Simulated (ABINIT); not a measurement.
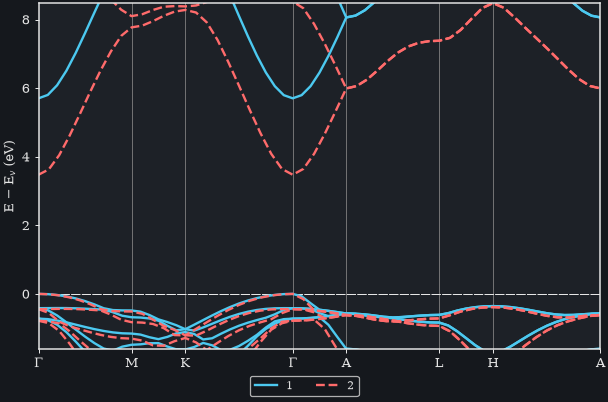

Band structures of wurtzite MgO, space group P6_3mc (No. 186), 4 atoms in the cell (a = 3.308 Å, c = 4.983 Å (hexagonal axes)), by two methods on the same cell. Each is counted from its own valence-band top.

Question: Which curve is which? The methods: PBE, TB-mBJ.

Answer: 1 is TB-mBJ; 2 is PBE. TB-mBJ gives a gap of 5.70 eV along the path and PBE gives a gap of 3.47 eV along the path.

Settings. TB-mBJ: JTH PAW LDA v2.0, no spin polarisation, no spin-orbit coupling, 8×8×5 k mesh, 762 eV cutoff, Fermi-Dirac smearing of 0.05 eV (ABINIT 10.8.3 (patched build)). PBE: JTH PAW PBE v2.0, no spin polarisation, no spin-orbit coupling, 9×9×6 k mesh, 626 eV cutoff, Fermi-Dirac smearing of 0.05 eV (ABINIT).

Bands are joined in order of energy. The usual form of MgO is rocksalt. TB-mBJ: the constant c of TB-mBJ comes from the pseudo density here, which moves gaps by up to 0.3 eV between sets of potentials. TB-mBJ: the PAW data sets were made with another functional. LDA, GGA and most meta-GGA functionals understate gaps.

Wall time of the runs with 4 atoms in the input: PBE band structure, 49 s on one thread of AMD EPYC 9R45 (Zen 5); TB-mBJ band structure, 9.9 min on one thread of Arm Neoverse V1. Launch command: `abinit run.abi > log 2>&1`. Each time covers all that its run computed. The hosts were shared, so the times are rough.
